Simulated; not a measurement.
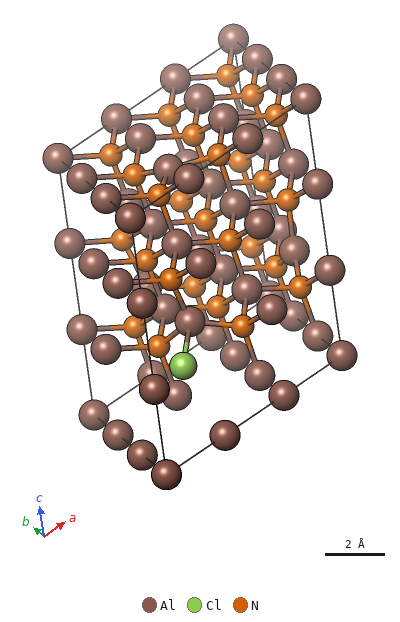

Figure 1. The structure as given in the input (ball-and-stick view of the cell of the calculation, seen slightly off an axis).

# Run report: Al₂₇N₂₆Cl (charge +1), single-point calculation (part 1 of 2)

Al₂₇N₂₆Cl (defect cell, 54 atoms in the cell, total charge +1), computed with DFT PBE, scalar-relativistic, plane waves, PAW, spin-polarised.

The structure derives from a Materials Project entry.

**Log**
```
Engine: dft, aarch64-unknown-linux-gnu
Pseudopotentials: kind: paw
Pseudopotential: Al, paw, valence charge 3, recommended cutoff 420 eV (normal), Al.paw
Pseudopotential: Cl, paw, valence charge 7, recommended cutoff 420 eV (normal), Cl.paw
Pseudopotential: N, paw, valence charge 5, recommended cutoff 420 eV (normal), N.paw
Functional definition: PBE
  parameter kappa = 0.804
  parameter beta = 0.06672455060314922
  exchange = pbe_x(kappa = kappa, mu = beta*pi^2/3)
  correlation = pbe_c(beta = beta)
Crystal: 54 atoms, lattice volume = 562.533 Å³
Basis set: ecut = 420 eV, 10969 PW (Γ), exchange–correlation on 128×128×128 points (8 copies of the dense FFT grid, shifted against one another)
Bands: 163, of which v1, the nominal top of the filled ones, is band 109 counted from 1 (108 counted from 0)
Symmetry: 1 space group operations
Space group: P1 (ITA 1), of the structure as read, at distance tolerance 8.3e-5 Å
Magnetic group: BNS 1.1 (UNI 1), of the structure as read, at distance tolerance 8.3e-5 Å
k-points: 8
Non-local potential: Al, projectors of the file, l = 0: 2, l = 1: 2, l = 2: 1
Non-local potential: Cl, projectors of the file, l = 0: 2, l = 1: 2, l = 2: 2
Non-local potential: N, projectors of the file, l = 0: 2, l = 1: 2, l = 2: 1
PAW form: soft (Blöchl's): semilocal exchange-correlation on the pseudo side does not see the compensation charge
PAW one-centre angular grid: Al, 110 points (default); XC on 64 Gauss nodes
PAW one-centre angular grid: Cl, 110 points (default); XC on 64 Gauss nodes
PAW one-centre angular grid: N, 110 points (default); XC on 64 Gauss nodes
Initial density: superposition of atomic densities (chi_scale 0.1, normalization cell, long waves kept (reshape's long-wave potential 0.13 eV rms))
Starting moments: Σ|m| = 1 μB on 5 of 54 sites
Initial wavefunctions: pseudopotential atomic-orbital guess
Functional: x = pbe(κ = 0.804, μ = 0.2195149727645171), c = pbe(β = 0.06672455060314922)
SCF iter   1: F=—  HF=-25699.755379 eV  |F-HF|=—  |Δ(HF+E_count)|=         —  Δρ=7.37e-2 (↑7.37e-2 ↓7.36e-2)  dr2=1.55e2  dr2_m=2.38e-2  M=0.000 μB ∫|m|=0.133 μB  β_m=0.30  ethr=3.10e-3  ⟨swp⟩=5.1  Hψ=10160  notcnv=0  defer=458
preconditioner: auto → Resta (q_TF=auto, 2.328 Å⁻¹)  ε∞=3.6  [insulator: Δε(μ)=0.343 eV  Ē_g=14.433 eV  σ=0.050 eV  W_gap=1.00  n_scr=112 (ndim 8)  ℏωp=23.1 eV  f_vac=0.000  D(μ)=0.00/eV (n_scr^D=0)  ε∞_Penn≈3.6]
spin=Collinear: Resta preconditioning applied to the charge; magnetization (m = ρ↑ − ρ↓) channel mixes plain (no charge-response kernel on spin).
SCF iter   2: F=—  HF=-25663.895725 eV  |F-HF|=—  |Δ(HF+E_count)|=    3.59e1  Δρ=3.39e-2 (↑3.39e-2 ↓3.38e-2)  dr2=3.60e1  dr2_m=1.19e-2  M=0.000 μB ∫|m|=0.120 μB  β_m=0.30  ethr=3.10e-3  ⟨swp⟩=3.0  Hψ=4944  notcnv=0  defer=772
SCF iter   3: F=—  HF=-25654.350526 eV  |F-HF|=—  |Δ(HF+E_count)|=    9.55e0  Δρ=1.74e-2 (↑1.74e-2 ↓1.74e-2)  dr2=3.91e0  dr2_m=5.71e-3  M=0.043 μB ∫|m|=0.120 μB  β_m=0.30  ethr=3.10e-3  ⟨swp⟩=3.0  Hψ=4815  notcnv=0  defer=780
SCF iter   4: F=—  HF=-25653.574074 eV  |F-HF|=—  |Δ(HF+E_count)|=   7.76e-1  Δρ=3.11e-3 (↑2.88e-3 ↓3.11e-3)  dr2=1.49e-1  dr2_m=2.82e-3  M=0.049 μB ∫|m|=0.108 μB  β_m=0.30  ethr=1.80e-3  ⟨swp⟩=3.0  Hψ=3014  notcnv=0  defer=780
SCF iter   5: F=—  HF=-25653.601155 eV  |F-HF|=—  |Δ(HF+E_count)|=   2.71e-2  Δρ=1.66e-3 (↑1.44e-3 ↓1.66e-3)  dr2=3.87e-2  dr2_m=1.44e-3  M=0.052 μB ∫|m|=0.096 μB  β_m=0.30  ethr=6.88e-5  ⟨swp⟩=2.5  Hψ=3454  notcnv=0  defer=780
SCF iter   6: F=—  HF=-25653.605192 eV  |F-HF|=—  |Δ(HF+E_count)|=   4.04e-3  Δρ=5.49e-4 (↑5.49e-4 ↓4.86e-4)  dr2=3.14e-3  dr2_m=7.51e-4  M=0.054 μB ∫|m|=0.088 μB  β_m=0.30  ethr=1.78e-5  ⟨swp⟩=2.0  Hψ=3642  notcnv=0  defer=780
SCF iter   7: F=—  HF=-25653.606015 eV  |F-HF|=—  |Δ(HF+E_count)|=   8.23e-4  Δρ=4.09e-4 (↑4.09e-4 ↓3.95e-4)  dr2=1.10e-3  dr2_m=3.98e-4  M=0.053 μB ∫|m|=0.079 μB  β_m=0.30  ethr=1.45e-6  ⟨swp⟩=2.0  Hψ=3350  notcnv=0  defer=780
Mixer restart at iter 7: flushing history
spin-set hold released at iteration 7 (site moments contracting): the magnetisation degrees of freedom join the quasi-Newton model from the next iteration; the mixer history was flushed
SCF iter   8: F=—  HF=-25653.606580 eV  |F-HF|=—  |Δ(HF+E_count)|=   5.65e-4  Δρ=2.98e-4 (↑2.98e-4 ↓2.96e-4)  dr2=6.38e-4  dr2_m=2.12e-4  M=0.051 μB ∫|m|=0.072 μB  β_m=0.65  ethr=5.09e-7  ⟨swp⟩=1.2  Hψ=1831  notcnv=0  defer=780
SCF iter   9: F=—  HF=-25653.607429 eV  |F-HF|=—  |Δ(HF+E_count)|=   8.49e-4  Δρ=3.57e-5 (↑3.57e-5 ↓3.31e-5)  dr2=1.51e-5  dr2_m=3.35e-6  M=0.046 μB ∫|m|=0.053 μB  β_m=0.77  ethr=2.94e-7  ⟨swp⟩=2.0  Hψ=3563  notcnv=0  defer=780
SCF iter  10: F=—  HF=-25653.609212 eV  |F-HF|=—  |Δ(HF+E_count)|=   1.78e-3  Δρ=1.73e-5 (↑1.73e-5 ↓1.55e-5)  dr2=2.84e-6  dr2_m=6.15e-7  M=0.043 μB ∫|m|=0.049 μB  β_m=0.80  ethr=6.96e-9  ⟨swp⟩=2.0  Hψ=4352  notcnv=0  defer=780
SCF iter  11: F=—  HF=-25653.609215 eV  |F-HF|=—  |Δ(HF+E_count)|=   2.71e-6  Δρ=9.14e-6 (↑7.87e-6 ↓9.14e-6)  dr2=3.66e-7  dr2_m=2.91e-7  M=0.041 μB ∫|m|=0.046 μB  β_m=0.86  ethr=1.31e-9  ⟨swp⟩=2.1  Hψ=3573  notcnv=0  defer=780
SCF iter  12: F=—  HF=-25653.609217 eV  |F-HF|=—  |Δ(HF+E_count)|=   2.16e-6  Δρ=7.37e-6 (↑7.37e-6 ↓6.91e-6)  dr2=6.58e-8  dr2_m=2.48e-7  M=0.038 μB ∫|m|=0.043 μB  β_m=0.93  ethr=4.61e-11  ⟨swp⟩=19.2  Hψ=19618  notcnv=0
SCF iter  13: F=—  HF=-25653.609219 eV  |F-HF|=—  |Δ(HF+E_count)|=   2.08e-6  Δρ=6.53e-6 (↑6.53e-6 ↓6.51e-6)  dr2=2.89e-8  dr2_m=2.12e-7  M=0.036 μB ∫|m|=0.041 μB  β_m=0.97  ethr=3.03e-11  ⟨swp⟩=5.0  Hψ=8919  notcnv=0
SCF iter  14: F=—  HF=-25653.609222 eV  |F-HF|=—  |Δ(HF+E_count)|=   2.99e-6  Δρ=5.78e-6 (↑5.78e-6 ↓5.64e-6)  dr2=1.54e-8  dr2_m=1.65e-7  M=0.032 μB ∫|m|=0.036 μB  β_m=0.98  ethr=1.33e-11  ⟨swp⟩=5.4  Hψ=9234  notcnv=0
SCF iter  15: F=—  HF=-25653.609232 eV  |F-HF|=—  |Δ(HF+E_count)|=   9.82e-6  Δρ=2.98e-6 (↑2.33e-6 ↓2.98e-6)  dr2=8.69e-8  dr2_m=1.99e-8  M=0.011 μB ∫|m|=0.013 μB  β_m=0.93  ethr=7.08e-12  ⟨swp⟩=8.6  Hψ=11991  notcnv=0
SCF iter  16: F=—  HF=-25653.609233 eV  |F-HF|=—  |Δ(HF+E_count)|=   1.20e-6  Δρ=1.72e-6 (↑1.06e-6 ↓1.72e-6)  dr2=3.25e-8  dr2_m=4.20e-9  M=0.004 μB ∫|m|=0.005 μB  β_m=0.96  ethr=7.08e-12  ⟨swp⟩=6.6  Hψ=10391  notcnv=0
SCF iter  17: F=—  HF=-25653.609233 eV  |F-HF|=—  |Δ(HF+E_count)|=   1.44e-7  Δρ=1.01e-6 (↑8.74e-7 ↓1.01e-6)  dr2=1.43e-8  dr2_m=1.14e-9  M=0.002 μB ∫|m|=0.002 μB  β_m=0.93  ethr=7.08e-12  ⟨swp⟩=5.2  Hψ=8819  notcnv=0
SCF iter  18: F=-25653.609233 eV  HF=-25653.609233 eV  |F-HF|=2.91e-10  |Δ(HF+E_count)|=   4.83e-8  Δρ=2.62e-7 (↑2.62e-7 ↓2.56e-7)  dr2=9.09e-10  dr2_m=9.48e-11  M=0.000 μB ∫|m|=0.000 μB  ethr=6.61e-12  ⟨swp⟩=5.6  Hψ=8843  notcnv=0
SCF 1 converged in 18 iterations: F = -25653.609233 eV  dr2 = 9.09e-10
  greatest PAW one-centre occupation: 0.912 electrons in one spin orbital (limit 2), on the Cl atom at site 27 (counted from 0), in its partial waves of l = 0
```

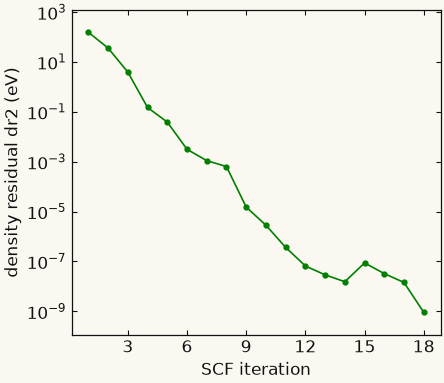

Figure 2. Convergence of the self-consistent field: density residual dr2 against the SCF iteration. The residual comes down, with one marked jump up, by a factor of about 6, at step 15.

```
WARN: the starting moments were not kept: the SCF closed with an absolute magnetisation of 9.2e-5 μB, where they sum to 1 μB in size (5 sites). That is at most 0.1 of that sum. Measured as dr2_m measures the in/out step, that magnetisation stands 3.5e-10 eV from none, at or under the dr2_threshold of 1.0e-7 eV: it is no larger than a step whose dr2_m would equal this threshold. The system may hold no moment; this SCF shows only that its start led to no more than that. To try another start: raise the starting moments (crystal.atoms[].spin, magnetization.per_species, magnetization.initial_magnetization, or on a non-collinear deck that types none of these the spinor_matrix: blocks that start its atoms; where the total moment is fixed, keep their sum and leave initial_magnetization as it is; typed ones take the place of any that the run laid by itself, positive ones on a crystal's lanthanoids without a Hubbard term where scf.initial_density.shell_occupations: [] is typed) or, if the notice of its spin-set hold's release reads "site moments contracting" or "site moments show no strong build", lengthen the hold (scf.mixing.spin_hold: { on: { confirm: 4 } }). Each may lead to a state that holds a moment. A second SCF, from the converged charge density, with the starting moments and any scf.initial_density.shell_occupations laid on it anew, would have followed, and was not run: the deck does not ask for one (magnetization.retry_lost_moments is false, the default). To let it run, set magnetization.retry_lost_moments: true and run the deck again, where that key's refused combinations let it; where memory then withholds it, that run's warning says so.
SCF converged after 18 iterations
Magnetization: 0.0001 μB (108.5000 up, 108.5000 down)
Absolute magnetization: 0.0001 μB (∫|ρ↑−ρ↓|, with the PAW one-centre terms)
Spin contamination: 0.0000 ħ² per cell (⟨S²⟩ above its minimum at these occupations)
Per-site moments (μB) at R_I (Å): [(3.895842208346799e-9, 0.7809740718772398), (4.0287195436391184e-8, 0.7737285065467138), (3.558033799588192e-8, 0.7737412763822085), (1.1670263331630611e-7, 0.7736695478171628), (2.5304764312475496e-7, 0.7546234647561308), (1.5649717195550657e-7, 0.7737754186278454), (1.0650603708572924e-7, 0.7739081239126928), (1.5109990789190817e-7, 0.7740038681240254), (9.964573986276828e-8, 0.774489817355155), (9.772670006881878e-8, 0.773719786329428), (6.54430037627288e-8, 0.7545576792076938), (1.3707070751477392e-7, 0.7737420715451779), (8.725034894852743e-7, 0.7547622821505395), (1.3483987487785628e-6, 0.754831435853031), (4.230615682606176e-7, 0.7793921153332107), (2.1114808101979549e-7, 0.7739261875919317), (3.2243346674406305e-7, 0.778999478755076), (2.5859443554189217e-7, 0.779040673836425), (8.819264121890438e-8, 0.7739983245416842), (1.3169172224657874e-7, 0.7738851444247274), (1.0854791921271857e-7, 0.7743394400581314), (2.1143620236764632e-7, 0.7738369127193061), (3.4415739232316106e-7, 0.7791699052970135), (2.8156765279414633e-7, 0.7789375061151291), (6.196979688720586e-8, 0.774647834143652), (1.7847154225465272e-7, 0.7790203794942675), (3.1214523155007766e-8, 0.7746494424652121), (-3.4595342912269634e-8, 0.9499497145126784), (-1.78179707563096e-7, 0.7548601045033883), (9.772582147091474e-8, 0.7548010916221864), (-4.752834904739933e-7, 0.7548327810797743), (1.152946611460944e-6, 0.774489817355155), (-3.0994156337692187e-7, 0.7547622821505395), (4.855662188868836e-7, 0.7545576792076938), (3.7461152027643857e-7, 0.7546287802801697), (4.24564171846551e-7, 0.773719786329428), (-3.8720302767029396e-7, 0.754831435853031), (1.0784563598002809e-6, 0.7743394400581314), (-2.324622061226794e-7, 0.7547877036289018), (1.3322632761226412e-6, 0.774647834143652), (1.4406524694519095e-6, 0.7746494424652121), (1.9852200278705218e-7, 0.7796245875056109), (2.2056522385974517e-7, 0.7546512493237761), (1.0962127542548823e-7, 0.7794720334641172), (6.528612671941918e-8, 0.7794489153830808), (3.544376660000531e-7, 0.7546234647561308), (2.3298901998732404e-7, 0.7547609513189437), (3.942544839578715e-7, 0.7736695478171628), (1.1707147234269372e-9, 0.7547524883425171), (1.3381993184734236e-7, 0.7795196639963711), (8.988776688191218e-8, 0.7795580617294526), (4.942960629786739e-7, 0.7737285065467138), (-1.8506451992133549e-9, 0.7794213710416845), (5.411554914358823e-7, 0.7737412763822085)]
Free energy (F): -25653.609233 eV
Harris-Foulkes:  -25653.609233 eV  (|F-HF|=2.91e-10)
Internal energy: -25653.604041 eV  (E = F + TS)
E sigma→0 (E₀):  -25653.606637 eV
Entropy (-TS):   -0.005192 eV (-0.096 meV/atom)
Fermi energy:    10.910677 eV
--- Per-component energies (eV) ---
  E_band       = 434.932432
  E_kinetic    = 4340.656415
  E_local      = -5942.757856  (includes V_loc(G=0)·N_el)
  E_nonlocal   = 1484.896690
  E_hartree    = 2057.875572
  E_xc         = -2793.032379
  E_vxc        = -2956.061500  (∫ρ·V_xc dr)
  E_paw        = -16603.194211  (= ΣΔE_a)
  E_vpaw       = -607.555740  (= ΣTr[D̂ρ^β])
  E_aug_tail   = 0.002624  (compensation charges beyond the density's cutoff)
  E_ewald      = -8198.050895
  E_smearing   = -0.005192  (= −TS)
  E_closure    = 0.000000  (closes the sum)
  E_deformation_potential = 17.415373  (in the stress; not in F)
  Σ components = -25653.609233   (vs F -25653.609233, Δ=0.00e0)
--- Forces (eV/Å), atoms counted from 1 ---
  atom   1  Al     0.00111226    -0.00126584     0.00557803
  atom   2  Al     0.11912226     0.12180584    -0.21170507
  atom   3  Al    -0.12336765    -0.11300940    -0.21403136
  atom   4  Al     0.12443501    -0.21255654     0.11531777
  atom   5  Al    -0.37398661     0.38010919     0.37516540
  atom   6  Al     0.21651759    -0.11662888     0.11588017
  atom   7  Al    -0.11425800    -0.22614887    -0.12338164
  atom   8  Al     0.23164506     0.11364137    -0.12095213
  atom   9  Al     0.17653034    -0.18115470    -0.18027095
  atom  10  Al    -0.21239804     0.11970752     0.11428057
  atom  11  Al     0.36428420    -0.36196803     0.36466084
  atom  12  Al    -0.12883776     0.21943022     0.11353382
  atom  13  Al     0.38295612     0.38723560    -0.38893158
  atom  14  Al    -0.38705169    -0.38630832    -0.39176025
  atom  15  Al     0.00415762     0.00077717    -0.53439642
  atom  16  Al    -0.11789112     0.11778071     0.22742329
  atom  17  Al     0.02086340    -0.52802971     0.02672568
  atom  18  Al     0.51613573    -0.01695492     0.02147748
  atom  19  Al    -0.22424458    -0.11428327    -0.12266276
  atom  20  Al     0.11242850     0.21967760    -0.11714096
  atom  21  Al    -0.17866232     0.18367502    -0.18192377
  atom  22  Al     0.11712811    -0.11649701     0.22254624
  atom  23  Al    -0.52628121     0.00904106     0.01687762
  atom  24  Al    -0.00502624     0.53132747     0.01259786
  atom  25  Al    -0.17811519    -0.17953842     0.17706754
  atom  26  Al     0.00982514    -0.01133986     0.51217533
  atom  27  Al     0.17626266     0.18237139     0.17668706
  atom  28  Cl     0.00127275     0.00185747    -0.00819660
  atom  29  N      0.03455539     0.03134099     0.28711469
  atom  30  N     -0.03174977    -0.03472010     0.28507817
  atom  31  N      0.02963518     0.28187502     0.03098927
  atom  32  N     -0.30557102     0.30424976     0.27897455
  atom  33  N     -0.27679665    -0.03413442     0.03386866
  atom  34  N     -0.03043812     0.25962391    -0.03451146
  atom  35  N     -0.25564205     0.03072526    -0.03006437
  atom  36  N      0.08673791    -0.08847174    -0.09901034
  atom  37  N      0.28480155     0.03151437     0.03103420
  atom  38  N      0.29834037    -0.30821871     0.28873547
  atom  39  N     -0.03140680    -0.27799405     0.03274859
  atom  40  N      0.27707139     0.29713958    -0.30527689
  atom  41  N     -0.29116366    -0.28695528    -0.30106925
  atom  42  N      0.00186204    -0.00142719    -0.06332396
  atom  43  N     -0.02951593     0.02852511    -0.25233384
  atom  44  N      0.00347074    -0.06238283    -0.00200195
  atom  45  N      0.06313262     0.00308678     0.00354856
  atom  46  N      0.26961069    -0.03849419    -0.03174809
  atom  47  N      0.03225083    -0.27428837    -0.03026553
  atom  48  N     -0.09025948     0.08720469    -0.09423406
  atom  49  N      0.02313798    -0.03016247    -0.26372046
  atom  50  N     -0.06546700    -0.00389702     0.00328739
  atom  51  N     -0.00071414     0.06072742     0.00442761
  atom  52  N     -0.09753879    -0.08946294     0.08561675
  atom  53  N     -0.00078410    -0.00240346     0.05593499
  atom  54  N      0.09788617     0.09424498     0.08355978
  max |Σ_I F_I| component: 1.73e-6 eV/Å
--- Band table (eV; the first three rows and the last of 16) ---
  k-point 0 ↑: bands = ["-9.7658", "-7.7303", "-6.6200", "-6.6199", "-6.6199", "-6.4893", "-6.4876", "-6.4863", "-6.4205", "-6.1180", "-6.1179", "-6.0659", "-6.0041", "-6.0026", "-6.0017", "-5.6110", "-5.5039", "-5.5030", "-5.5019", "-5.3382", "-5.3377", "-5.3373", "-5.1346", "-5.1336", "-5.1148", "-5.1145", "-5.1144", "1.1427", "1.1447", "1.1457", "2.1422", "2.2698", "2.2740", "2.2807", "2.6515", "2.6529", "2.6536", "2.7530", "2.8479", "2.8482", "2.8485", "2.9218", "2.9224", "2.9326", "2.9330", "2.9333", "3.0002", "3.0016", "3.0025", "3.0741", "3.2049", "3.2051", "3.2547", "3.3454", "3.3456", "3.3509", "3.3517", "3.3518", "3.4583", "3.4592", "3.4599", "3.5082", "3.6063", "3.6065", "3.6071", "5.2514", "5.2541", "5.2558", "5.4989", "5.4997", "5.5004", "5.7062", "5.7065", "5.7069", "5.8272", "5.8276", "5.8285", "5.9187", "5.9305", "5.9319", "5.9332", "6.0028", "6.0036", "6.0038", "6.1480", "6.1486", "6.2048", "6.2052", "6.2058", "6.4726", "6.4728", "6.5867", "6.5885", "6.5894", "6.7863", "6.7874", "6.7889", "6.8213", "6.8218", "6.8226", "6.8254", "6.8261", "6.8269", "6.8585", "6.8590", "7.1757", "7.1759", "7.1760", "10.8756", "11.2705", "11.2846", "11.3056", "11.8663", "12.0838", "12.0841", "12.8163", "12.8181", "12.8205", "13.1530", "13.2629", "13.2647", "13.2667", "13.2838", "13.2841", "13.3339", "13.3348", "13.3353", "13.6574", "13.6590", "13.6605", "14.1221", "14.2427", "14.2465", "14.2472", "14.2480", "15.2551", "15.2565", "15.2586", "16.2488", "16.2494", "16.4092", "16.9133", "16.9230", "16.9298", "17.0721", "17.0739", "17.0750", "17.1330", "17.2070", "17.2085", "17.2094", "17.2905", "17.3819", "17.3822", "17.3829", "17.5962", "17.5976", "17.8164", "17.8778", "17.8792", "17.8816", "18.0309", "18.0324"]
```

The run behind this (54 atoms in its input) took 7.4 min of wall time on 4 threads of Arm Neoverse N1, with a peak memory of 2.7 GiB. The command was `dft run input.yaml --threads 4 --pin off --max-ram 10240MiB --backend cpu --events-out ev --progress --plain --runs-dir out`. The host was shared, so the time is rough. The program was a development build.
